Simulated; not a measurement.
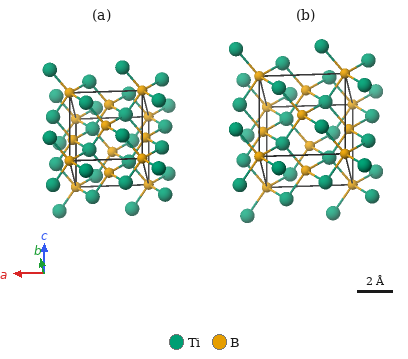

The structure of a crystal of TiB (set up in F-43m) (coarse preliminary run) before (left) and after (right) a relaxation, at one scale.

A ball-and-stick model of the conventional cell (4 times the calculation's cell), seen from a free direction. Lengths and directions refer to the drawn axes.

The calculation used an electronic-structure code, DFT PBE, scalar-relativistic, plane waves, PAW.

Input
```yaml
crystal:
  lattice:
    - [0.0, 2.101, 2.101]
    - [2.101, 0.0, 2.101]
    - [2.101, 2.101, 0.0]
  atoms:
    - { symbol: Ti, position: [0.75, 0.75, 0.75] }
    - { symbol: B, position: [0.0, 0.0, 0.0] }
basis:
  ecutwfc: 420
kpoints:
  mp_grid: { grid: [8, 8, 8] }
hamiltonian:
  xc: pbe
scf:
  occupations: { method: gaussian, width: 0.1 }
output:
  forces: true
  stress: true
  eigenvalues: true
relax:
  adjacent_minimum: "off"
  f_tol: 0.05
  max_steps: 80
  cell: { stress_tol: 0.5 }
```

Describe what moved and what it gained.

Answer. Over 7 accepted moves (9 points after the start) the energy falls by 1546 meV per atom. All forces vanish by symmetry, so only the cell relaxes. Pressure: 119.95 GPa at the start and 0.00 GPa at the end. The SCF was repeated twice at an unchanged geometry on a basis and grid sized afresh for the cell, which shifted the energy by 55.7 meV per atom at most. The atoms keep their places relative to the cell (all moves are under 0.005 Å). The volume changes by +64.4 %, with a = b = c 4.202 → 4.960 Å (+18.0 %). Some distances before and after: Ti1–Ti1 2.971 → 3.507 Å, Ti1–B2 1.820 → 2.148 Å. The space group stays F-43m (No. 216).

A run of the PBE cell relaxation behind this (2 atoms in its input) took 6.5 s of wall time on 2 threads of Arm Neoverse V1, with a peak memory of 0.3 GiB. The command was `dft run input.yaml --threads 2 --pin off --max-ram 5120MiB --backend cpu --events-out ev --progress --plain --runs-dir out`. The host was shared, and the program was a development build.
